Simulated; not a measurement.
Input

```
crystal:
  lattice:
    - [-4.5363791789, 0.0, 0.0]
    - [0.0, -4.5363791789, 0.0]
    - [-1.8145516716, 0.0, 12.7877632423]
  atoms:
    - { symbol: Cd, position: [0.4198517449, 1.0, 0.2003706377] }
    - { symbol: Cd, position: [0.2198517449, 1.0, 0.7003706377] }
    - { symbol: Cd, position: [-0.3732917449, 0.5, 0.9332293623] }
    - { symbol: Cd, position: [-0.1732917449, 0.5, 0.4332293623] }
    - { symbol: Te, position: [0.97328, 1.0, 0.0668] }
    - { symbol: Te, position: [0.77328, 1.0, 0.5668] }
    - { symbol: Se, position: [0.17328, 0.5, 0.8168] }
    - { symbol: Se, position: [0.37328, 0.5, 0.3168] }
basis:
  ecutwfc: 420
kpoints:
  mp_grid: { grid: [7, 7, 3] }
hamiltonian:
  xc: pbe
scf:
  occupations: { method: gaussian, width: 0.05 }
output:
  forces: true
  stress: true
  eigenvalues: true
  write_density: true
  write_potential: true
  elf: true
  volumetric_format: npy
```

Command:

```sh
dft run input.yaml --threads 2 --pin off --max-ram 5120MiB --backend cpu --events-out ev --progress --plain --runs-dir out
```

Below, planes, directions and counts refer to the conventional cell (a = 4.54 Å, b = 4.54 Å, c = 12.92 Å, α = 90.00°, β = 98.08°, γ = 90.00°).

Space group Pm; a cell that goes back to a database of computed crystals (as listed there, or changed since), not necessarily the ambient phase; not relaxed (largest force 1.0 eV/Å).

Level of theory: DFT PBE, scalar-relativistic, plane waves, PAW.

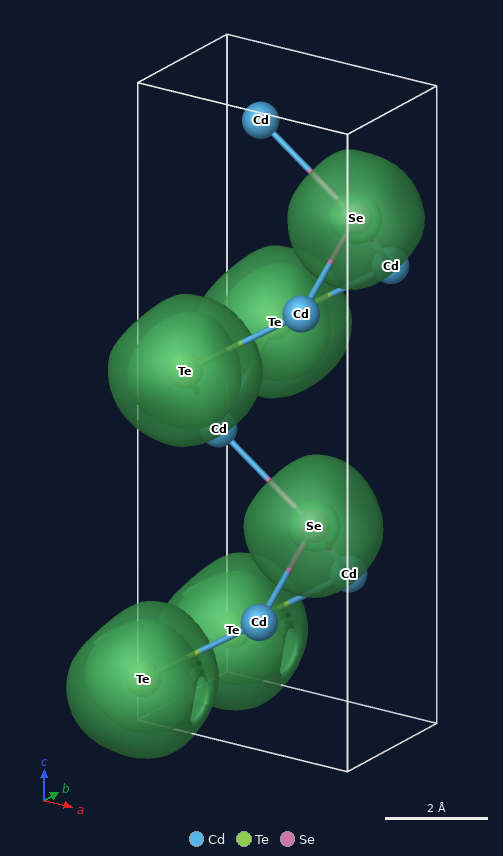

Cd$_{2}$TeSe. Isosurface of the electron localisation function at 0.6 (green), seen slightly off an axis. Core shells and regions of very low density are left out. Sticks mark near contacts.

In a PAW calculation such maps are meaningful between the atoms, not at the nuclei.

### What do the ELF domains correspond to?

The ELF exceeds this value in two regions wrapped around Se (the valence shell of each) and two regions wrapped around Te (the valence shell of each), counted in one cell of 8 atoms. Any copies at cell faces, edges or corners count once. Profiles from the grid: Cd–Se (2.71 Å): the ELF is about 0.40 at the midpoint and 0.15 at its lowest between the atoms. Cd–Te (2.84 Å): the ELF is about 0.45 at the midpoint and 0.15 at its lowest between the atoms.

A run of the PBE single point behind this (8 atoms in its input) took 50 s (wall time) on 2 threads of AMD EPYC 7B13 (Zen 3), with a peak memory of 1.1 GiB. The host was shared, so the time is rough. The program was a development build.
